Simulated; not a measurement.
Input structure:

```yaml
crystal:
  lattice:
    - [-1.52369, 0.00000, 2.16856]
    - [-3.02443, 0.00000, -2.15243]
    - [0.00000, -5.40327, 0.00000]
  atoms:
    - { symbol: Rh, position: [0.00000, 0.00000, 0.00000] }
    - { symbol: Rh, position: [0.50000, 0.50000, 0.75000] }
    - { symbol: Rh, position: [0.00000, 0.00000, 0.50000] }
    - { symbol: Rh, position: [0.50000, 0.50000, 0.25000] }
```

Question: Before looking at a picture, describe the arrangement of atoms.

Answer: The element is rhodium. Strictly the space group is C2/m (No. 12, within 0.01 Å). It is a distorted form of a face-centred cubic structure, space group Fm-3m (No. 225) within 0.25 Å: face-centred cubic (Cu type). The cell holds four atoms. Each Rh has twelve Rh in a cuboctahedral arrangement at 2.65 to 2.70 Å. The bonds build a three-dimensional framework.

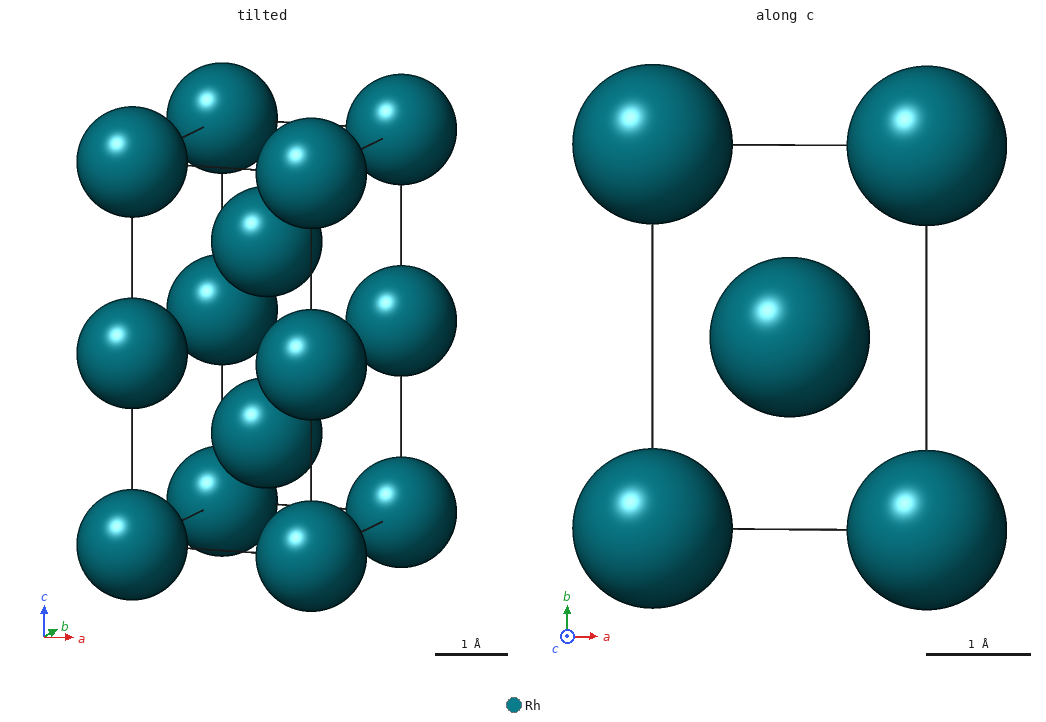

Drawn in the spheres-only manner and seen slightly off an axis and along the c axis. One unit cell is framed, with atoms on its boundary repeated.

The starting point was a structure based on an entry of the Materials Project. It was relaxed with DFT LDA, scalar-relativistic, plane waves, PAW under a constraint or pressure on the cell, so some stress remains.

Timing: the LDA cell relaxation behind this (4 atoms in its input) took 16 s (wall time) on 8 threads of Intel Xeon Platinum 8259CL (Skylake/Cascade Lake), with a peak memory of 0.8 GiB. The command was `dft run input.yaml --threads 8 --pin off --max-ram 20480MiB --backend cpu --events-out ev --progress --plain --runs-dir out`. The host was shared, so the time is rough. The program was a development build.
